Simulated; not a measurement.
System: SnO2, space group R-3m (No. 166), 3 atoms in the primitive cell.

```xyz
3
Lattice="1.6171 0.9336 4.8006 -1.6171 0.9336 4.8006 0.0000 -1.8673 4.8006" Properties=species:S:1:pos:R:3 pbc="T T T"
Sn    0.0000    0.0000    7.2009
O     0.0000    0.0000   10.9861
O     0.0000    0.0000    3.4157
```

Level of theory: RPBE, built-in PAW, no spin polarisation, no spin-orbit coupling, 10×10×10 k mesh, 420 eV cutoff.

Predict the main features of the band structure. The path is Γ–L–B1|B–Z–Γ–X|Q–F–P1–Z|L–P.

A semiconductor. The gap along this path is 2.06 eV and indirect, from the valence-band top between Γ and X to the conduction-band bottom at Γ; the smallest direct gap is 2.17 eV, at Γ. At F the top valence band lies only 0.02 eV lower. The direct gaps are 5.41 eV at P, 5.93 eV at L and 2.17 eV at Γ.

The PAW data sets were made with another functional. LDA, GGA and most meta-GGA functionals understate gaps. The usual form of SnO2 is rutile. In reduced coordinates of the cell that was run, L is (0.5, 0, 0), B1 is (0.5, 0.192, −0.192), B is (0.808, 0.5, 0.192), Z is (0.5, 0.5, 0.5), X is (0.346, 0, −0.346), Q is (0.654, 0.346, 0), F is (0.5, 0.5, 0), P1 is (0.654, 0.654, 0.192) and P is (0.808, 0.346, 0.346).

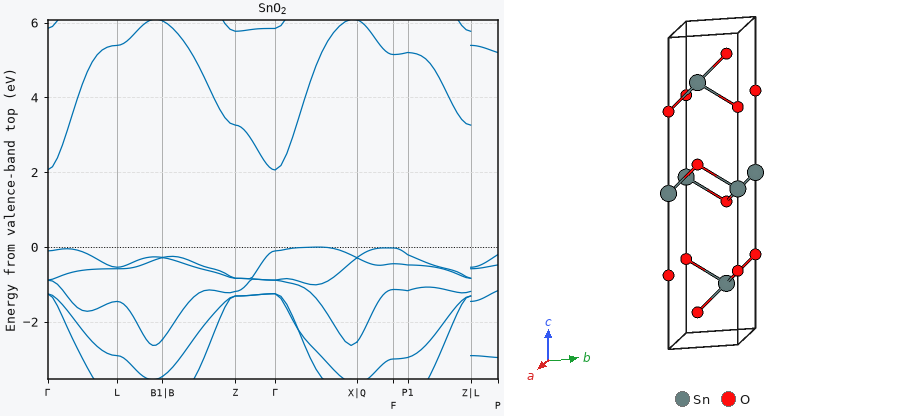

Band structure, beside the structure. Energies are counted from the top of the valence band.

Time and hardware: the RPBE band structure behind this (3 atoms in its input) took 4.2 s of wall time on 2 threads of Arm Neoverse V1, with a peak memory of 0.37 GiB. The command was `dft run input.yaml --threads 2 --pin off --max-ram 5632MiB --backend cpu --events-out ev --progress --plain --runs-dir out`. The host was shared with other jobs. The program was a development build.
